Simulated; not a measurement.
A series of calculations on TiAs

### Relaxation

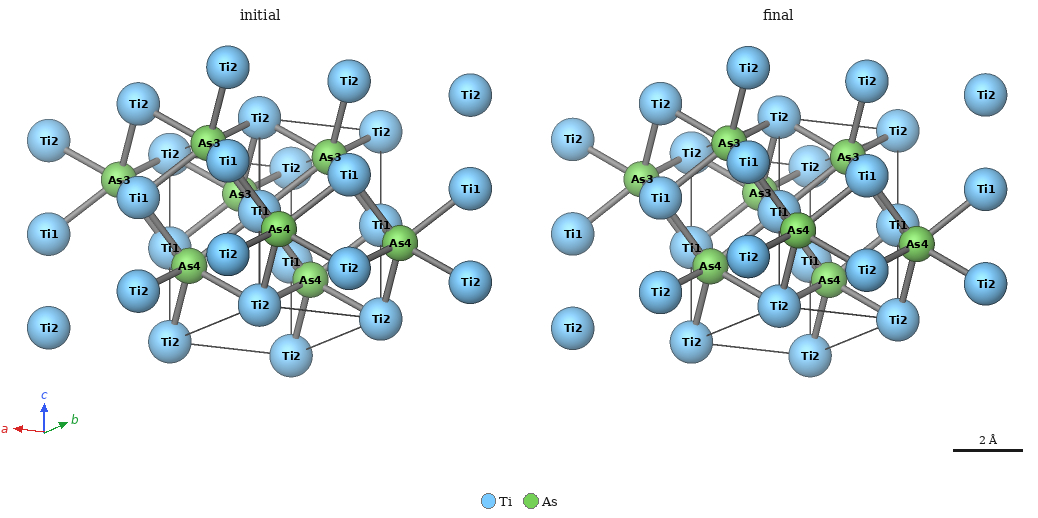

The structure of solid TiAs (set up in P6_3/mmc) before (left) and after (right) a relaxation, at one scale.

The picture is a ball-and-stick view of the cell of the calculation, repeated 2 × 2 × 1 with one cell outlined, seen from a free direction.

Method: DFT PBEsol, scalar-relativistic, plane waves, PAW. Set-up: plane-wave cutoff 420 eV; k-point mesh 12 × 12 × 8; occupations gaussian; smearing width 0.1 eV; no spin polarisation; cell and atoms relaxed; force threshold 0.005 eV/Å; at most 80 steps.

**What changed between the two?**

The energy falls by 32.9 meV per cell of the calculation in 3 accepted moves (4 points after the start). All forces vanish by symmetry, so only the cell relaxes. The pressure goes from −3.57 to 0.00 GPa. The SCF was repeated once at an unchanged geometry on a basis and grid sized afresh for the cell, which shifted the energy by 0.3 meV per cell of the calculation at most. No atom moves by more than 0.005 Å relative to the cell. The volume changes by −3.3 %, with a = b 3.680 → 3.604 Å (−2.1 %), c 6.024 → 6.078 Å (+0.9 %). Among the contacts that change: Ti1–As3 2.604 → 2.576 Å, Ti1–Ti2 3.012 → 3.039 Å. The space group stays P6_3/mmc (No. 194). The run took 21 s on 2 threads of AMD EPYC 7B13 (Zen 3), with other jobs on the host, peak memory 0.56 GiB.

### Scan

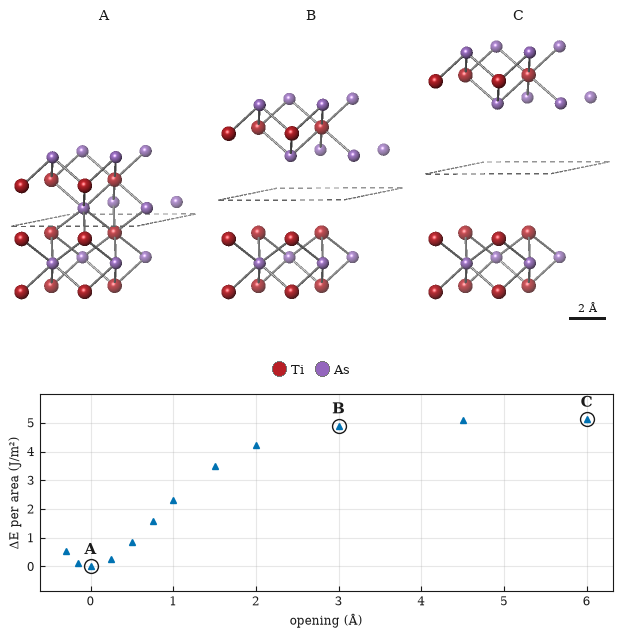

Solid TiAs (P6_3/mmc): the crystal is pulled apart rigidly along the normal of the (0 0 1) plane of the conventional cell, at a cut between a plane of Ti below and one of As above, 1.52 Å apart. One cut stands in each cell, which starts 12.2 Å high; nothing is relaxed, and the dashed outline marks the cut. The lettered frames are marked on the plot. Style: ball-and-stick. Shown: the layers on both sides of the cut, from the side, nearly along the cut plane.

Method: DFT PBEsol, scalar-relativistic, plane waves, PAW. (plane-wave cutoff 420 eV; k-point mesh 15 × 15 × 4; occupations gaussian; smearing width 0.15 eV; no spin polarisation). Energies (free energies at the smearing named) are counted from the relaxed crystal.

Question: Describe the profile.

Answer: At the widest opening, 6.00 Å, the energy has risen by 5.12 J/m², where the curve has levelled off: this is the ideal work of separation, the sum of the two unrelaxed surface energies of a slab 12.2 Å thick. The steepest rise lies between 0.50 Å and 0.75 Å, with a mean traction of about 29 GPa. Pressing the cut together by 0.30 Å costs 0.56 J/m².

### Scan

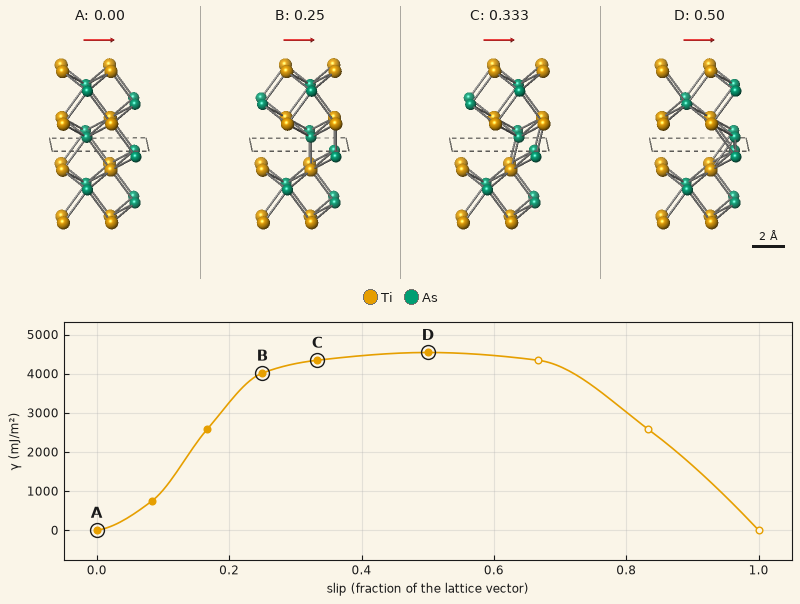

A scan of crystalline TiAs (P6_3/mmc): the crystal above a cut along the (1 0 0) plane of the conventional cell (between a plane of As below and one of As above, 1.04 Å apart) is slid rigidly by fractions of an in-plane lattice vector 6.08 Å long (a generalised stacking fault). One cut stands in each cell, which starts 12.5 Å high; nothing is relaxed, and the dashed outline marks the cut, the arrow on top the direction of slip. The lettered frames are marked on the plot. Hollow markers are points alike by symmetry, not computed again. Style: ball-and-stick. Shown: the layers on both sides of the cut, from the side, nearly along the cut plane.

These are results of DFT PBEsol, scalar-relativistic, plane waves, PAW, not measurements. (plane-wave cutoff 420 eV; k-point mesh 13 × 8 × 4; occupations gaussian; smearing width 0.15 eV; no spin polarisation). Energies (free energies at the smearing named) are counted from the relaxed crystal.

**Read off the main features of the energy profile.**

The curve starts and ends at zero, since a full lattice vector restores the crystal. Its highest computed point is 4542 mJ/m² at slip 0.50. The points are too sparse to place its extrema closely. Relaxation across the fault would lower the values.
